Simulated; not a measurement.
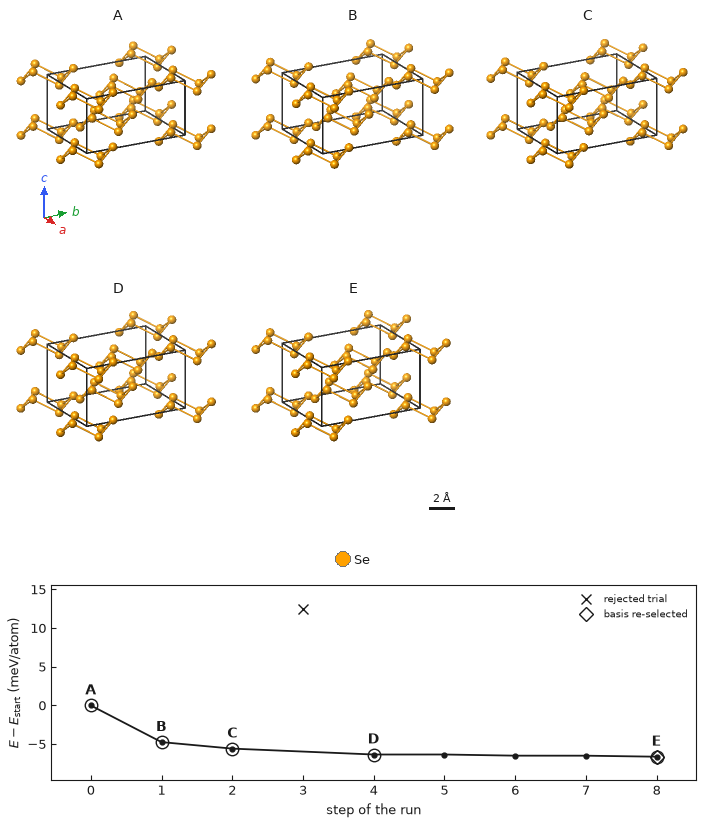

Frames of a relaxation of solid Se (set up in R-3), marked on the history of the run. A ball-and-stick model of the conventional cell (3 times the calculation's cell), seen slightly off an axis. Lengths and directions refer to the drawn axes.

Computed with an electronic-structure code, DFT r2SCAN, scalar-relativistic, plane waves, PAW. Set-up: plane-wave cutoff 500 eV; k-point mesh 6 × 6 × 6; occupations gaussian; smearing width 0.02 eV; no spin polarisation; cell and atoms relaxed; force threshold 0.005 eV/Å; at most 80 steps.

> What happens along the run?

The energy falls by 6.6 meV per atom in 6 accepted moves (8 points after the start). Largest force component: 0.1 eV/Å at the start, 0.0015 eV/Å at the end. Pressure: 1.18 GPa at the start and 0.01 GPa at the end. The line search rejected the trial step at point 3 of the run, counted from 0. The SCF was repeated once at an unchanged geometry on a basis and grid sized afresh for the cell, which shifted the energy by 0.1 meV per atom at most. The largest moves relative to the cell, 0.048 Å, are those of Se atoms. The drawn cell changes as follows: a = b 11.362 → 11.364 Å (0.0 %), c 4.429 → 4.785 Å (+8.0 %); the volume changes by +8.1 %. Near-neighbour distances that change, for instance: Se–Se 2.356 → 2.366 Å. The space group stays R-3 (No. 148). Energy changes below include the shifts from bases selected anew. From step 0 to 1: Se atoms move most (0.05 Å), volume +7.6 %, energy −4.7 meV per atom. From step 1 to 2: Se atoms move most (0.02 Å), volume −0.8 %, energy −0.8 meV per atom. From step 2 to 4: Se atoms move most (0.02 Å), volume −0.1 %, energy −0.8 meV per atom. From step 4 to 8: volume +1.4 %, energy −0.3 meV per atom.

```json
{"step": "0", "E − E(0), meV/atom": "0.00", "largest force component, eV/Å": "0.1003", "pressure, GPa": "1.18", "volume, Å³/atom": "27.509", "note": ""}
{"step": "1", "E − E(0), meV/atom": "-4.74", "largest force component, eV/Å": "0.0131", "pressure, GPa": "-0.19", "volume, Å³/atom": "29.603", "note": ""}
{"step": "2", "E − E(0), meV/atom": "-5.58", "largest force component, eV/Å": "0.0245", "pressure, GPa": "-0.02", "volume, Å³/atom": "29.375", "note": ""}
{"step": "3", "E − E(0), meV/atom": "12.47", "largest force component, eV/Å": "0.3238", "pressure, GPa": "0.78", "volume, Å³/atom": "28.450", "note": "rejected"}
{"step": "4", "E − E(0), meV/atom": "-6.34", "largest force component, eV/Å": "0.0136", "pressure, GPa": "0.14", "volume, Å³/atom": "29.334", "note": ""}
{"step": "5", "E − E(0), meV/atom": "-6.34", "largest force component, eV/Å": "0.0161", "pressure, GPa": "-0.09", "volume, Å³/atom": "29.916", "note": ""}
{"step": "6", "E − E(0), meV/atom": "-6.49", "largest force component, eV/Å": "0.0052", "pressure, GPa": "0.02", "volume, Å³/atom": "29.738", "note": ""}
{"step": "7", "E − E(0), meV/atom": "-6.49", "largest force component, eV/Å": "0.0016", "pressure, GPa": "0.01", "volume, Å³/atom": "29.731", "note": ""}
{"step": "8", "E − E(0), meV/atom": "-6.63", "largest force component, eV/Å": "0.0015", "pressure, GPa": "0.01", "volume, Å³/atom": "29.731", "note": "same geometry, new basis"}
```

The r2SCAN cell relaxation behind this (6 atoms in its input) took 5.9 min of wall time on one thread of Intel Xeon Platinum 8375C (Ice Lake), with a peak memory of 1.2 GiB. The command was `dft run input.yaml --threads 1 --pin off --max-ram 2560MiB --backend cpu --events-out ev --progress --plain --runs-dir out`. The host was shared, so the time is rough. The program was a development build.
